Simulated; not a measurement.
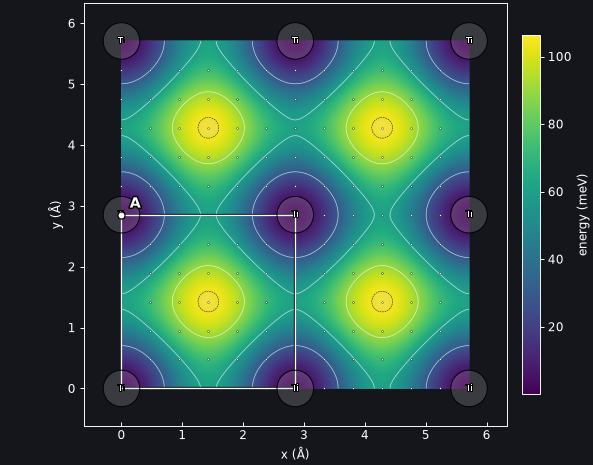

Cl on a Ti(100) slab cut from the Fm-3m phase, its upper half relaxed before the scan (12 atoms of substrate and one adsorbate in a 2 × 2 cell). 
- Cl is moved over the surface cell at a fixed height above a rigid substrate; the origin of the map has the adsorbate above Ti9; the height is held at 3.00 Å.
- Places are given modulo a cell vector. The map is drawn in real space over the plane of the surface.
- The grid has 6 × 6 points; 10 points were computed and 26 follow by symmetry.
- Places are given in fractions of the 1 × 1 surface cell.
- All energies are given in meV relative to the lowest grid point.
- The runs have no spin polarisation, so an open-shell adsorbate far from the surface lies too high. At a fixed height the lowest place need not be the adsorption site.
- The calculation used DFT PBE+D3(BJ), scalar-relativistic, plane waves, PAW. Settings: cutoff 420 eV, k-mesh 5×5×1, gaussian smearing 0.1 eV, no spin polarisation.

Drawn: a smooth colour map with a few white contour lines, dots at the grid points, labelled circles for the atoms of the top layer and small ones for the second layer, the outline of one cell of the 2 × 2 shown, the point A. Between grid points the surface is interpolated.

Question: What is the easiest way out of the well at A, and how high is the barrier?

Answer: The easiest path leads from the well at the top site over a surface Ti atom, (0/6, 0/6) of the cell vectors to its copy one period on. Its highest point lies about 61 meV above the bottom of the first well on the interpolated surface, at a bridge site between two Ti atoms, (3/6, 0/6) of the cell vectors. This is the barrier on the constrained surface; relaxing the other coordinates would change it.

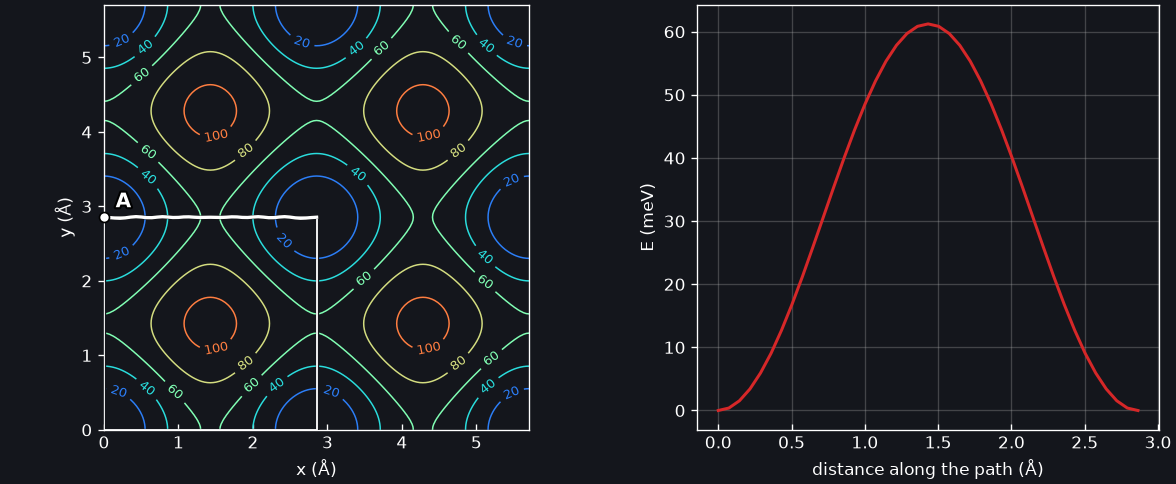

The picture shows contour lines labelled in meV, a line along the lowest path, the outline of one cell of the 2 × 2 shown, the energy along the path at the right. Between grid points the surface is interpolated.

PAW datasets: the set soft_1.

Run time: the run behind this (13 atoms in its input) took 15 min of wall time on 2 threads of Intel Xeon at 2.5 GHz (Skylake/Cascade Lake). The command was `dft run input.yaml --threads 2 --pin off --max-ram 6144MiB --backend cpu --events-out ev --progress --plain --runs-dir out`. The host was shared, and the program was a development build.
